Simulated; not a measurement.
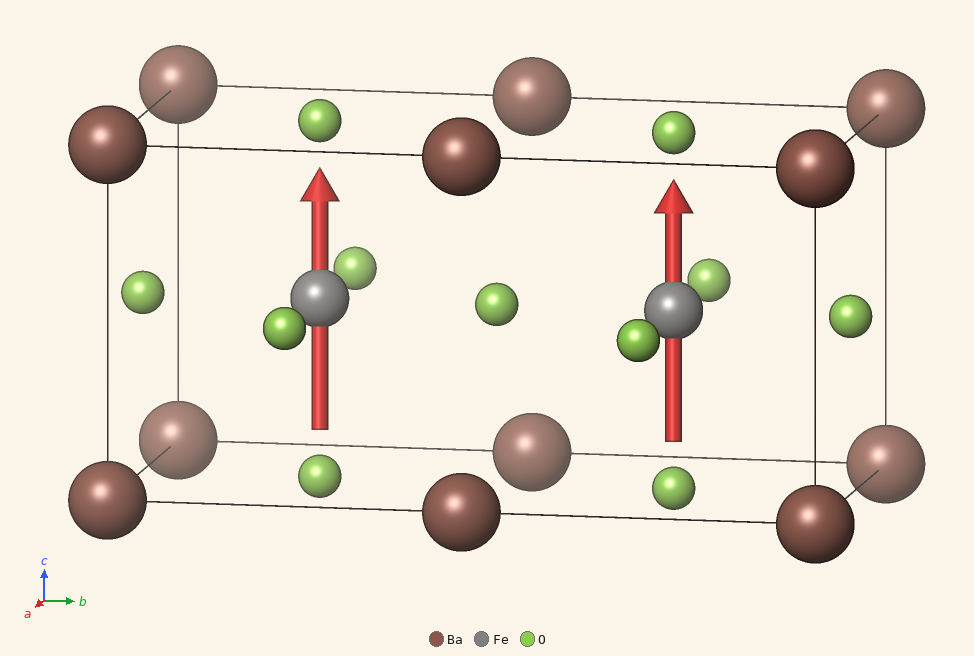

The structure above is drawn in spheres-only style and viewed slightly off an axis. The simulation cell is drawn as a box. Arrows are the site magnetic moments above 0.25 μB (those induced on non-metal atoms are left out); longer means larger, and red and blue are up and down (without spin-orbit coupling the axis itself is arbitrary).

This is the lowest state found for BaFeO3. Method used: unnamed code, DFT, PAW plane waves, PBE. It ran with a plane-wave cutoff of 420 eV, Brillouin-zone sampling on a 6×3×6 mesh, Fermi-Dirac smearing of 0.071 eV, collinear spins.

Name the magnetic order and give the moments.

Ferromagnetic (within this cell). Site moments: 2 Fe +3.0 μB. The net spin moment of the whole cell is 7.7 μB, including what lies between the atoms and on sites without an arrow.

The picture shows a structure as deposited in the Crystallography Open Database, scaled to 99.4 % of the listed volume; the geometry isn't optimised. A calculation with the program used it as input.

At this level of theory the cell isn't at rest (stretched, at -5 GPa), so its distances can differ from those at equilibrium, the more so the softer the solid, and its magnetic state may change on relaxation.

Timing: the run behind this (10 atoms in its input) took 36 s of wall time on 2 threads (processor not recorded). Launch command: `dft run input.yaml --threads 2 --pin off --max-ram 5120MiB --backend cpu --events-out ev --progress --plain --runs-dir out`. The program was a development build.
